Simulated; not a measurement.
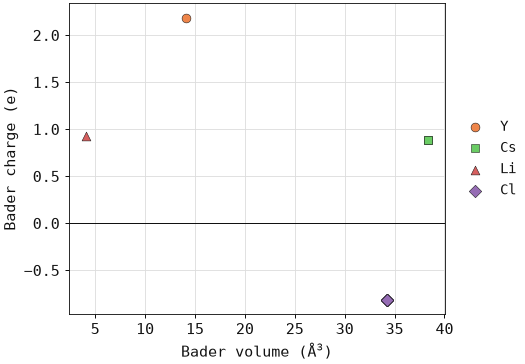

Bader charges of the atoms (positive: electrons lost), against the volumes of their basins. System: Cs$_{2}$LiYCl$_{6}$, space group Fm-3m, 10 atoms in the cell. Computed with an electronic-structure code: DFT with r2SCAN, PAW plane waves, no spin polarisation, 4×4×4 k mesh, 500 eV cutoff, Fermi-Dirac smearing of 0.1 eV.

The Bader charges are Y +2.19 e, Li +0.93 e, Cs +0.89 e and Cl −0.81 e. Summed over the cell, Y gives up most (2.2 e) and Cl takes most (4.9 e). Cs has the largest basins, 38.4 Å³ on average, and Li the smallest, 4.0 Å³.

The run behind this (10 atoms in its input) took 2 min on one thread (processor not recorded). The program was a development build.
